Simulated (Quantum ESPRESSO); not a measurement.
**Mo: band-structure run (part 2 of 2)**

Mo (1 atom in the cell); Kohn-Sham DFT of a periodic cell, revPBE, DFT+U, SPMS 1.0 PBE, spin-polarised (Quantum ESPRESSO 7.5); cutoff 952.4 eV, 8×8×8 k-mesh, cold smearing of 0.136 eV, collinear spins. The structure derives from a Materials Project entry. The geometry was changed: volume scaled by 1.04.

Geometry of the input (Å; fractional positions):
```
-1.6047  1.6047  1.6047
1.6047  -1.6047  1.6047
1.6047  1.6047  -1.6047
Mo 0.0000  0.0000  0.0000
```

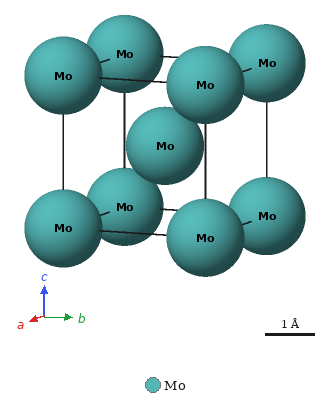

*The input geometry (spheres-only view of the cell 2 times as large as that of the calculation, set on its symmetry axes, seen slightly off an axis). An atom can appear more than once, as a periodic image.*

## Log, continued
```
 ------ SPIN UP ------------

          k = 0.0000 0.0000 0.0000 (  1061 PWs)   bands (ev):

   -41.0365 -14.5763 -14.5763 -14.5763  12.6508  17.1800  17.1800  17.1800
    20.6164  20.6164  34.4392  34.4392  34.4392  45.2460  45.2460  48.3236

          k = 0.1083 0.1083 0.0000 (  1089 PWs)   bands (ev):

   -41.0177 -14.7686 -14.6417 -14.5775  13.2020  16.7884  17.1260  17.8626
    20.1851  20.6414  34.8055  35.4241  35.5011  42.1794  43.6963  47.0689

          k = 0.2165 0.2165 0.0000 (  1101 PWs)   bands (ev):

   -41.0382 -15.2053 -14.7873 -14.5805  13.5908  15.9385  17.6042  19.7219
    20.0197  20.7912  34.2926  35.3189  38.3086  41.4041  42.8003  42.9537

          k = 0.3248 0.3248 0.0000 (  1088 PWs)   bands (ev):

   -41.0735 -15.6243 -14.9171 -14.5835  12.8313  15.1878  19.5185  20.5287
    21.0881  22.1111  32.4006  32.4287  38.3791  41.9672  42.7586  44.6394

          k =-0.4330-0.4330 0.0000 (  1096 PWs)   bands (ev):

   -41.0751 -15.7913 -14.9666 -14.5847  12.4050  14.8988  20.5414  21.1554
    21.2665  23.4272  30.6286  31.5602  36.3489  41.4397  44.2704  45.6954

          k = 0.2165 0.1083 0.1083 (  1090 PWs)   bands (ev):

   -41.0211 -15.0673 -14.7246 -14.6262  13.8811  16.4828  16.4995  19.4501
    19.7391  20.9255  35.3892  35.6265  36.6525  40.9198  42.3983  44.9083

          k = 0.3248 0.2165 0.1083 (  1094 PWs)   bands (ev):

   -41.0339 -15.4641 -14.9118 -14.6503  13.8037  15.6008  17.2902  19.9020
    21.1725  22.1580  33.3775  34.2850  38.2012  39.0761  43.1388  45.6283

          k = 0.4330 0.3248 0.1083 (  1108 PWs)   bands (ev):

   -41.0122 -15.7392 -15.0490 -14.6600  13.1174  15.1166  18.8034  20.3878
    21.6140  24.5863  30.7985  32.4202  35.9108  41.3256  42.8255  45.8702

          k = 0.4330 0.2165 0.2165 (  1095 PWs)   bands (ev):

   -40.9500 -15.6526 -15.1854 -14.7140  14.1895  15.4585  16.9835  20.1585
    21.3728  25.4099  31.2399  32.9863  35.9376  39.4488  42.8260  46.7919

          k = 0.5413 0.3248 0.2165 (  1108 PWs)   bands (ev):

   -40.8902 -15.6852 -15.3631 -14.7309  14.1248  15.5073  17.1082  20.5652
    21.3773  27.7644  29.4644  31.3882  35.9276  40.7935  40.9015  47.6976

          k = 0.2165 0.2165 0.2165 (  1109 PWs)   bands (ev):

   -41.0385 -15.3955 -14.7599 -14.7599  14.7660  15.6233  15.6233  20.6234
    20.6234  22.2641  34.7724  34.7724  36.8733  37.0933  45.8163  46.1105

          k = 0.3248 0.3248 0.2165 (  1108 PWs)   bands (ev):

   -40.9774 -15.6479 -15.0276 -14.7973  14.3349  15.0721  16.9198  20.7754
    21.1509  25.2111  31.7821  33.0653  34.3264  39.7360  43.9833  46.3666

          k = 0.4330 0.4330 0.2165 (  1112 PWs)   bands (ev):

   -40.9256 -15.7255 -15.1698 -14.8135  13.9204  14.8913  18.0957  20.9209
    21.3261  26.8490  29.6011  32.3288  33.6577  42.1541  42.8191  46.1070

          k = 0.0000 0.0000 0.2165 (  1092 PWs)   bands (ev):

   -40.9973 -14.8204 -14.7105 -14.7105  13.7389  17.1650  17.1650  17.8304
    19.0488  21.2432  35.5200  36.4347  36.4347  38.5072  46.0999  46.0999

          k = 0.4330 0.3248 0.3248 (  1113 PWs)   bands (ev):

   -40.8609 -15.6217 -15.2938 -14.9430  14.6223  15.5311  16.5653  21.1071
    21.3192  28.0739  29.6364  31.3220  33.2754  41.5374  43.5013  46.4457

          k = 0.0000-0.1083 0.3248 (  1096 PWs)   bands (ev):

   -40.9903 -15.2118 -14.8632 -14.7436  14.2724  16.6023  17.0924  18.7061
    19.5198  21.7789  34.6873  35.9108  38.4784  39.4055  43.0088  43.7227

          k =-0.0000-0.2165 0.4330 (  1097 PWs)   bands (ev):

   -40.9861 -15.6138 -14.9985 -14.7454  13.5834  15.9358  17.4849  19.6290
    21.9496  22.8567  32.2138  34.1194  37.1470  40.3155  43.3999  45.1982

          k = 0.1083-0.1083 0.4330 (  1099 PWs)   bands (ev):

   -40.9395 -15.4851 -15.0753 -14.8153  14.6634  15.7443  17.2263  18.7901
    21.0242  23.1129  33.1455  35.3870  37.9589  38.3894  43.1919  45.8811

          k =-0.8660-0.3248-0.3248 (  1106 PWs)   bands (ev):

   -40.9729 -15.7729 -15.0499 -14.7454  13.1396  15.6745  18.0179  19.5805
    23.3115  24.3358  30.3766  33.2490  35.3552  40.1598  44.9407  46.2118

          k =-0.7578-0.2165-0.3248 (  1102 PWs)   bands (ev):

   -40.8798 -15.6855 -15.2511 -14.8169  14.2283  15.8363  16.7297  19.5639
    22.0394  25.9928  30.6810  33.1912  36.4067  39.2010  43.0779  47.6280

          k =-0.6495-0.2165-0.2165 (  1114 PWs)   bands (ev):

   -40.8183 -15.5564 -15.5564 -14.8161  15.4441  15.4441  15.4842  21.0335
    21.0335  29.5174  29.7886  29.7886  38.9192  38.9192  40.0479  48.3166

          k = 0.4330 0.4330 0.4330 (  1136 PWs)   bands (ev):

   -40.8002 -15.3378 -15.3378 -15.3378  15.6355  15.6355  15.6355  21.3867
    21.3867  28.7163  30.7640  30.7640  30.7640  44.9263  44.9263  44.9263

          k = 0.0000 0.0000 0.4330 (  1084 PWs)   bands (ev):

   -40.9015 -15.2908 -15.0296 -15.0296  15.1154  16.1312  17.9504  17.9504
    19.5618  22.7133  34.5563  37.3703  37.5171  37.5171  44.5164  44.5164

          k =-0.0000-0.1083 0.5413 (  1114 PWs)   bands (ev):

   -40.8261 -15.5504 -15.1735 -15.0782  14.5690  15.2826  17.9605  18.8950
    21.6043  24.3427  32.8662  34.8043  36.0346  38.3658  45.3555  46.7414

          k =-0.8660-0.2165-0.2165 (  1112 PWs)   bands (ev):

   -40.7934 -15.6703 -15.2268 -15.0697  14.0190  15.2943  17.8078  19.0377
    23.0408  26.8033  29.7901  33.0903  36.3607  38.8383  45.0193  45.0365

          k =-0.7578-0.1083-0.2165 (  1108 PWs)   bands (ev):

   -40.7507 -15.5723 -15.3932 -15.0922  14.2141  14.4838  17.9932  20.5336
    22.0968  27.1869  30.6578  31.4678  37.7857  38.5639  42.7520  45.2994

          k =-0.0000-0.0000 0.6495 (  1116 PWs)   bands (ev):

   -40.7203 -15.4704 -15.3185 -15.3185  13.7771  14.0243  20.3155  20.3155
    21.6437  25.6384  31.9868  31.9868  36.7442  38.9192  42.8495  44.1334

          k =-0.8660-0.1083-0.1083 (  1100 PWs)   bands (ev):

   -40.6882 -15.5030 -15.3700 -15.3272  13.3518  13.4999  20.7256  21.0829
    22.7813  28.0654  28.9761  30.2565  38.6041  39.0285  40.5585  43.3681

          k =-0.8660-0.8660-0.8660 (  1144 PWs)   bands (ev):

   -40.6610 -15.4196 -15.4196 -15.4196  12.8816  12.8816  22.6768  22.6768
    22.6768  28.3525  28.3525  28.3525  38.3216  39.5569  39.5569  42.5435

 ------ SPIN DOWN ----------

          k = 0.0000 0.0000 0.0000 (  1061 PWs)   bands (ev):

   -40.0135 -13.3591 -13.3591 -13.3591  13.6889  19.9510  19.9510  19.9510
    22.6695  22.6695  35.4718  35.4718  35.4718  46.1045  46.1045  49.5303

          k = 0.1083 0.1083 0.0000 (  1089 PWs)   bands (ev):

   -39.9826 -13.5447 -13.4166 -13.3604  14.3153  19.5997  19.8381  20.5499
    22.2650  22.6898  35.8421  36.4720  36.5433  43.1503  44.7327  48.2929

          k = 0.2165 0.2165 0.0000 (  1101 PWs)   bands (ev):

   -39.9071 -13.9776 -13.5530 -13.3637  15.6674  18.8574  19.5361  22.2109
    22.2119  22.8321  35.3105  36.3901  39.3588  42.4084  44.1002  44.1015

          k = 0.3248 0.3248 0.0000 (  1088 PWs)   bands (ev):

   -39.8305 -14.3915 -13.6864 -13.3671  16.0841  18.2227  20.6985  22.6720
    23.1310  24.4084  33.4089  33.5645  39.7313  42.9928  44.0155  45.6694

          k =-0.4330-0.4330 0.0000 (  1096 PWs)   bands (ev):

   -39.7985 -14.5580 -13.7408 -13.3686  15.9364  17.9834  22.1166  22.7361
    23.3165  25.6490  31.8787  32.5195  37.7155  42.6893  45.2396  46.7404

          k = 0.2165 0.1083 0.1083 (  1090 PWs)   bands (ev):

   -39.9294 -13.8409 -13.4853 -13.4040  15.3804  19.2229  19.2645  21.8329
    21.8863  22.9554  36.4318  36.6589  37.6977  41.9749  43.6067  45.9753

          k = 0.3248 0.2165 0.1083 (  1094 PWs)   bands (ev):

   -39.8532 -14.2154 -13.6524 -13.4240  16.4925  18.5181  19.2928  22.1205
    23.2584  24.0710  34.4294  35.3502  39.4143  40.1728  44.2154  46.8950

          k = 0.4330 0.3248 0.1083 (  1108 PWs)   bands (ev):

   -39.7988 -14.4651 -13.7829 -13.4306  16.4174  18.1406  20.5695  22.5846
    23.6237  26.2626  32.0269  33.4180  37.1839  42.4890  43.9090  47.0446

          k = 0.4330 0.2165 0.2165 (  1095 PWs)   bands (ev):

   -39.7991 -14.3401 -13.8642 -13.4856  17.2399  18.2170  19.2877  22.3901
    23.4658  26.8860  32.4373  34.0705  37.0854  40.5307  43.9648  48.0396

          k = 0.5413 0.3248 0.2165 (  1108 PWs)   bands (ev):

   -39.7766 -14.3378 -14.0160 -13.5008  17.2700  18.3073  19.4086  22.7693
    23.5277  29.0386  30.7490  32.5039  37.0409  41.9505  41.9897  48.9905

          k = 0.2165 0.2165 0.2165 (  1109 PWs)   bands (ev):

   -39.8719 -14.1481 -13.5089 -13.5089  16.6875  18.5166  18.5166  22.7242
    22.7242  24.1482  35.7999  35.7999  38.1346  38.1543  47.1360  47.1396

          k = 0.3248 0.3248 0.2165 (  1108 PWs)   bands (ev):

   -39.8145 -14.3365 -13.7310 -13.5326  17.2891  18.0847  19.1770  22.9097
    23.2118  26.7522  32.9976  34.0728  35.4956  40.7847  45.2530  47.6552

          k = 0.4330 0.4330 0.2165 (  1112 PWs)   bands (ev):

   -39.7907 -14.3838 -13.8530 -13.5424  17.0836  17.9503  20.2793  23.0578
    23.3747  28.2144  30.8963  33.3263  34.8390  43.2015  44.0823  47.4110

          k = 0.0000 0.0000 0.2165 (  1092 PWs)   bands (ev):

   -39.9532 -13.5983 -13.4756 -13.4756  14.9032  19.9212  19.9212  20.5166
    21.1688  23.2275  36.5704  37.4832  37.4832  39.5036  47.3275  47.3276

          k = 0.4330 0.3248 0.3248 (  1113 PWs)   bands (ev):

   -39.7875 -14.2450 -13.9343 -13.6476  17.7070  18.3844  19.1315  23.2070
    23.3850  29.3549  30.9115  32.4155  34.3376  42.6160  44.7015  47.6844

          k = 0.0000-0.1083 0.3248 (  1096 PWs)   bands (ev):

   -39.8812 -13.9659 -13.6156 -13.5025  16.1845  19.3490  19.4210  21.0122
    22.0216  23.6246  35.7030  36.9642  39.5475  40.4503  44.2849  44.9456

          k =-0.0000-0.2165 0.4330 (  1097 PWs)   bands (ev):

   -39.8077 -14.3498 -13.7523 -13.4968  16.5863  18.8454  19.3963  21.8540
    24.2527  24.3615  33.3330  35.1589  38.4113  41.4438  44.5262  46.2998

          k = 0.1083-0.1083 0.4330 (  1099 PWs)   bands (ev):

   -39.8116 -14.2059 -13.7933 -13.5727  17.1464  18.3198  19.6845  21.2241
    23.3090  24.6512  34.2176  36.4670  39.1481  39.4801  44.3008  47.0940

          k =-0.8660-0.3248-0.3248 (  1106 PWs)   bands (ev):

   -39.7769 -14.5052 -13.8080 -13.4937  16.3916  18.6237  19.9503  21.8291
    25.5386  25.6222  31.6292  34.2499  36.6605  41.3202  46.0307  47.2592

          k =-0.7578-0.2165-0.3248 (  1102 PWs)   bands (ev):

   -39.7617 -14.3802 -13.9513 -13.5774  17.1333  18.4323  19.2010  21.8979
    24.1952  27.3459  31.9052  34.3242  37.5426  40.3058  44.1934  48.8824

          k =-0.6495-0.2165-0.2165 (  1114 PWs)   bands (ev):

   -39.7425 -14.2247 -14.2247 -13.5886  17.9824  17.9824  18.4183  23.2964
    23.2964  30.7777  30.9883  30.9883  40.0076  40.0076  41.1936  49.7446

          k = 0.4330 0.4330 0.4330 (  1136 PWs)   bands (ev):

   -39.7830 -13.9630 -13.9630 -13.9630  18.5170  18.5170  18.5170  23.4339
    23.4339  30.0459  31.8664  31.8664  31.8664  46.0069  46.0069  46.0069

          k = 0.0000 0.0000 0.4330 (  1084 PWs)   bands (ev):

   -39.8172 -14.0013 -13.7638 -13.7638  17.1212  18.5228  20.5738  20.5738
    22.0577  24.2557  35.5467  38.3967  38.6589  38.6589  45.7155  45.7155

          k =-0.0000-0.1083 0.5413 (  1114 PWs)   bands (ev):

   -39.7516 -14.2493 -13.9084 -13.7995  17.2183  17.7217  20.5745  21.3295
    23.9232  25.6255  34.0170  36.0204  37.0785  39.4107  46.7209  47.8542

          k =-0.8660-0.2165-0.2165 (  1112 PWs)   bands (ev):

   -39.7241 -14.3752 -13.9672 -13.7876  16.8385  17.7813  20.4376  21.4036
    25.2814  27.9718  31.0578  34.3256  37.3713  39.9026  46.1277  46.4272

          k =-0.7578-0.1083-0.2165 (  1108 PWs)   bands (ev):

   -39.7085 -14.2771 -14.1091 -13.8359  16.9300  17.1487  20.5490  22.8537
    24.3126  28.4350  31.8809  32.6749  38.8308  39.5842  43.9422  46.6859

          k =-0.0000-0.0000 0.6495 (  1116 PWs)   bands (ev):

   -39.6944 -14.1774 -14.0604 -14.0604  16.5518  16.7723  22.6536  22.6536
    23.9692  26.8163  33.2070  33.2070  37.7550  39.9025  43.9519  45.7114

          k =-0.8660-0.1083-0.1083 (  1100 PWs)   bands (ev):

   -39.6705 -14.2417 -14.1222 -14.0709  16.2254  16.3506  23.0478  23.3281
    25.0360  29.2165  30.2226  31.4675  39.6065  40.0222  41.6415  44.9567

          k =-0.8660-0.8660-0.8660 (  1144 PWs)   bands (ev):

   -39.6481 -14.1853 -14.1853 -14.1853  15.8508  15.8508  24.9376  24.9376
    24.9376  29.5013  29.5013  29.5013  39.4274  40.5203  40.5203  44.1592

     the spin up/dw Fermi energies are    20.6753   19.1745 ev

!    total energy              =    -139.77091295 Ry
     estimated scf accuracy    <          7.6E-11 Ry
     smearing contrib. (-TS)   =      -0.00041509 Ry
     internal energy E=F+TS    =    -139.77049786 Ry

     The total energy is F=E-TS. E is the sum of the following terms:
     one-electron contribution =     -20.83855663 Ry
     hartree contribution      =      18.86383654 Ry
     xc contribution           =     -20.47330597 Ry
     ewald contribution        =    -117.61332981 Ry
     Hubbard energy            =       0.29085800 Ry

     total magnetization       =     2.00 Bohr mag/cell
     absolute magnetization    =     2.00 Bohr mag/cell

     convergence has been achieved in  11 iterations

     Forces acting on atoms (cartesian axes, Ry/au):

     atom    1 type  1   force =     0.00000000    0.00000000    0.00000000

     Total force =     0.000000     Total SCF correction =     0.000000

     Computing stress (Cartesian axis) and pressure

          total   stress  (Ry/bohr**3)                   (kbar)     P=       86.74
   0.00058964   0.00000000   0.00000000           86.74        0.00        0.00
   0.00000000   0.00058964   0.00000000            0.00       86.74        0.00
   0.00000000   0.00000000   0.00058964            0.00        0.00       86.74

=------------------------------------------------------------------------------=
   JOB DONE.
=------------------------------------------------------------------------------=
```

## File pp_density.out
```
This program is part of the open-source Quantum ESPRESSO suite
     for quantum simulation of materials; please cite
         "P. Giannozzi et al., J. Phys.:Condens. Matter 21 395502 (2009);
         "P. Giannozzi et al., J. Phys.:Condens. Matter 29 465901 (2017);
         "P. Giannozzi et al., J. Chem. Phys. 152 154105 (2020);
          URL
     in publications or presentations arising from this work. More details at

     ./tmp/pwscf.save/

     IMPORTANT: XC functional enforced from input :
     Exchange-correlation= REVPBE
                           (   1   4   4   4   0   0   0)
     Any further DFT definition will be discarded
     Please, verify this is what you really want

     G-vector sticks info
     --------------------
     sticks:   dense  smooth     PW     G-vecs:    dense   smooth      PW
     Sum         571     571    217                 8781     8781    1985

     Using Slab Decomposition

     Calling punch_plot, plot_num =   0
     Writing data to file  density.dat
     Reading data from file  density.dat

     Writing data to be plotted to file density.cube
     Plot Type: 3D                     Output format: Gaussian cube

=------------------------------------------------------------------------------=
   JOB DONE.
=------------------------------------------------------------------------------=
```

## File pp_potential.out
```
This program is part of the open-source Quantum ESPRESSO suite
     for quantum simulation of materials; please cite
         "P. Giannozzi et al., J. Phys.:Condens. Matter 21 395502 (2009);
         "P. Giannozzi et al., J. Phys.:Condens. Matter 29 465901 (2017);
         "P. Giannozzi et al., J. Chem. Phys. 152 154105 (2020);
          URL
     in publications or presentations arising from this work. More details at

     ./tmp/pwscf.save/

     IMPORTANT: XC functional enforced from input :
     Exchange-correlation= REVPBE
                           (   1   4   4   4   0   0   0)
     Any further DFT definition will be discarded
     Please, verify this is what you really want

     G-vector sticks info
     --------------------
     sticks:   dense  smooth     PW     G-vecs:    dense   smooth      PW
     Sum         571     571    217                 8781     8781    1985

     Using Slab Decomposition

     Calling punch_plot, plot_num =  11
     Writing data to file  potential.dat
     Reading data from file  potential.dat

     Writing data to be plotted to file potential.cube
     Plot Type: 3D                     Output format: Gaussian cube

=------------------------------------------------------------------------------=
   JOB DONE.
=------------------------------------------------------------------------------=
```

## File pp_spin.out
```
This program is part of the open-source Quantum ESPRESSO suite
     for quantum simulation of materials; please cite
         "P. Giannozzi et al., J. Phys.:Condens. Matter 21 395502 (2009);
         "P. Giannozzi et al., J. Phys.:Condens. Matter 29 465901 (2017);
         "P. Giannozzi et al., J. Chem. Phys. 152 154105 (2020);
          URL
     in publications or presentations arising from this work. More details at

     ./tmp/pwscf.save/

     IMPORTANT: XC functional enforced from input :
     Exchange-correlation= REVPBE
                           (   1   4   4   4   0   0   0)
     Any further DFT definition will be discarded
     Please, verify this is what you really want

     G-vector sticks info
     --------------------
     sticks:   dense  smooth     PW     G-vecs:    dense   smooth      PW
     Sum         571     571    217                 8781     8781    1985

     Using Slab Decomposition

     Calling punch_plot, plot_num =   6
     Writing data to file  spin.dat
     Reading data from file  spin.dat

     Writing data to be plotted to file spin.cube
     Plot Type: 3D                     Output format: Gaussian cube

=------------------------------------------------------------------------------=
   JOB DONE.
=------------------------------------------------------------------------------=
```

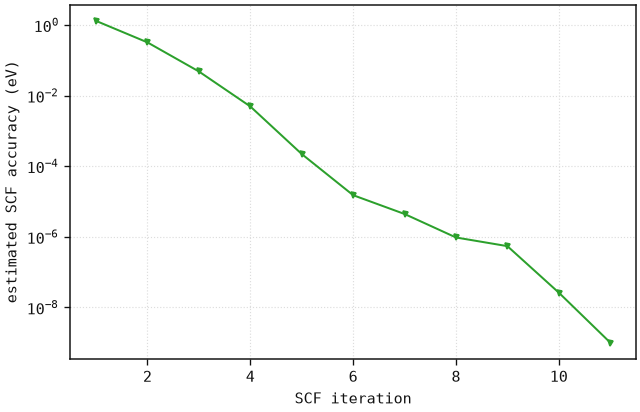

*Convergence of the self-consistent field: estimated SCF accuracy against the iteration.*

The field takes 11 iterations in all.

## Key numbers

| quantity | value |
| --- | --- |
| outcome | converged |
| space group (tolerance 0.01 Å) | Im-3m (229) |
| electrons treated | 14 |
| free energy | −1901.6801 eV |
| net moment of the cell (fixed by the input) | 2.00 μB |
| integrated absolute moment | 2.00 μB |
| pressure | 8.67 GPa |
| largest force (length of the vector) | under 0.001 eV/Å |
| hardware | 1 thread of AMD EPYC (Zen 3), 24 GiB of memory available, shared host |
| wall time | 24 s |
| peak memory | 0.09 GiB |

## Remarks

Further notes kept with the run: potentials made for another functional. Points of doubt noted for this run: coarse mesh; potentials made for another functional. The cell is under a pressure of 8.7 GPa at this level, so it is not at its volume of zero pressure.
